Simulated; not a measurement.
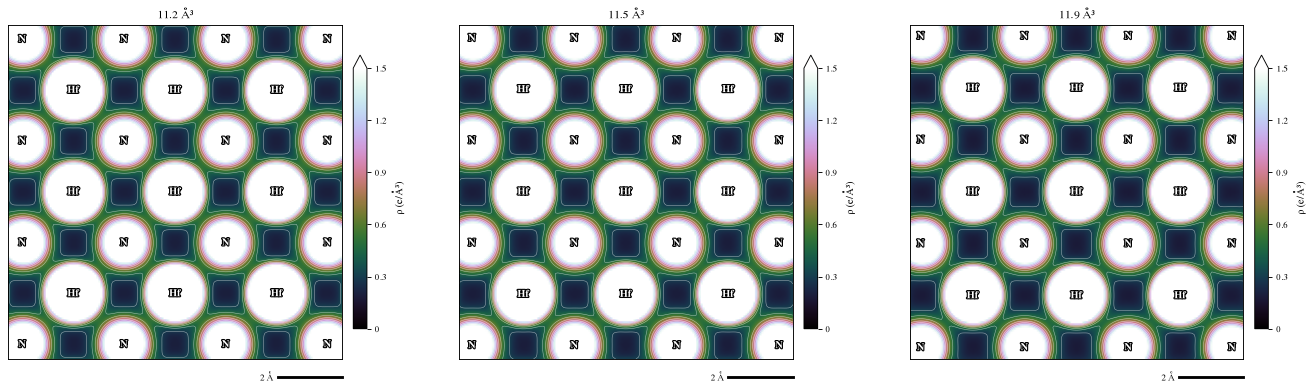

HfN. The valence electron density of cells scaled evenly to different volumes (given per atom above each panel), on the (101) plane of each (indices in the axes of the cell below), at one length scale and on one colour scale.

Method: Kohn-Sham DFT of a periodic cell, PBE0, built-in PAW.

The largest cell:

```
CELL_PARAMETERS angstrom
0.00000 2.28569 2.28569
2.28569 0.00000 2.28569
2.28569 2.28569 0.00000
ATOMIC_POSITIONS crystal
Hf 0.00000 0.00000 0.00000
N 0.50000 0.50000 0.50000
```

| volume (Å³/atom) | Hf–N contact in the plane (Å) | ρ at its midpoint (e/Å³) | pressure (GPa) | 
| --- | --- | --- | --- |
| 11.25 | 2.241 | 0.533 | 7.8 | 
| 11.48 | 2.256 | 0.514 | 1.6 | 
| 11.71 | 2.271 | ? | ? | 
| 11.94 | 2.286 | 0.479 | −9.1 | 

**Estimate the missing row, and compare with the calculation.**

Over the known rows ln ρ falls by 2.37 per Å of Hf–N distance (a least-squares line), which gives 0.496 e/Å³ at 2.271 Å; the calculation gives 0.495 e/Å³. For the pressure, a straight line in volume between the neighbouring rows gives −3.8 GPa; the calculation gives −4.0.

Run times: 4 timed runs behind this (PBE0 single point; inputs of 2 atoms) needed 15 to 20 s of wall time each, on one NVIDIA H100 GPU, with 2 threads of AMD EPYC 7R13 (Zen 3). The hosts were shared, so the times are rough. The program was a development build.
